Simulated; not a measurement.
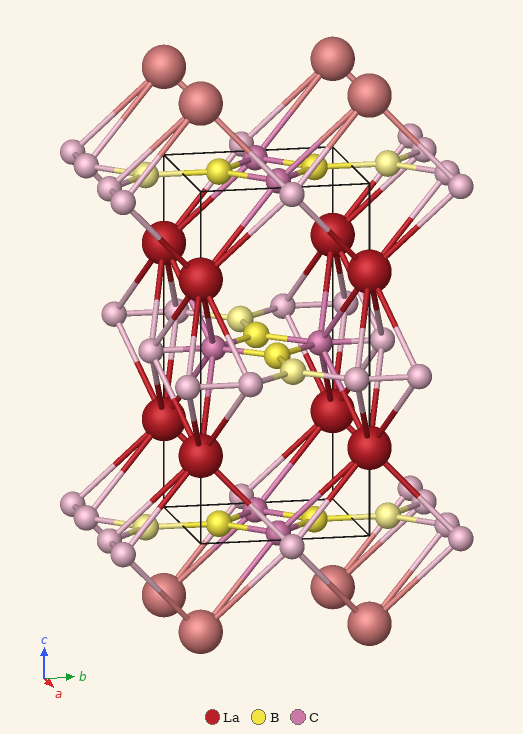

Crystal structure, ball-and-stick style, seen slightly off an axis. The parallelepiped is the conventional unit cell. Bonded atoms from the next cells complete the picture, in fainter colours.

LaB$_{2}$C$_{2}$, space group P4_2/mmc (No. 131), a = 3.832 Å, b = 3.832 Å, c = 8.003 Å, α = 90.00°, β = 90.00°, γ = 90.00°. The initial geometry was a structure as deposited in the Crystallography Open Database. Earlier steps of the study may have refined or changed the cell and positions. It was run through an electronic-structure code as a DFT input.

This one geometry was computed with an electronic-structure code (DFT, plane waves, PAW) at four levels of theory: r2SCAN, LDA, PBE with spin-orbit coupling and PBEsol.

Which level gives the highest pressure at this volume, and what does that say about its equilibrium volume?

Answer. Highest: r2SCAN (-0.3 GPa) and PBE with spin-orbit coupling (0.0 GPa), which points to the largest equilibrium volume. Lowest, with the smallest volume: LDA (-7.4 GPa). Levels within 0.5 GPa of each other can't be told apart.

How does the band gap change with the level of theory?

Answer. All levels give a metal.

Collect the results in a table.

Answer.
| level | cutoff (eV) | k-mesh of the run's cell | gap (eV) | pressure (GPa) |
| --- | --- | --- | --- | --- |
| r2SCAN | 500 | 6×6×4 | metal | -0.3 |
| LDA | 420 | 6×6×4 | metal | -7.4 |
| PBE with spin-orbit coupling | 420 | 6×6×4 | metal | 0.0 |
| PBEsol | 420 | 6×6×4 | metal | -3.8 |

Gaps are taken on the k-mesh, the band path or extra points of each run.

Wall-clock times with 10 atoms in the input: LDA single point, 7.8 s; PBEsol single point, 8.2 s; r2SCAN single point, 16 s; PBE single point with spin-orbit coupling, 57 s. They ran on 4 threads of AMD EPYC (Zen 3). Launch command: `dft run input.yaml --threads 4 --pin off --max-ram 8192MiB --backend cpu --events-out ev --progress --plain --runs-dir out`. This isn't a like-for-like benchmark. The hosts were shared, and the program was a development build.
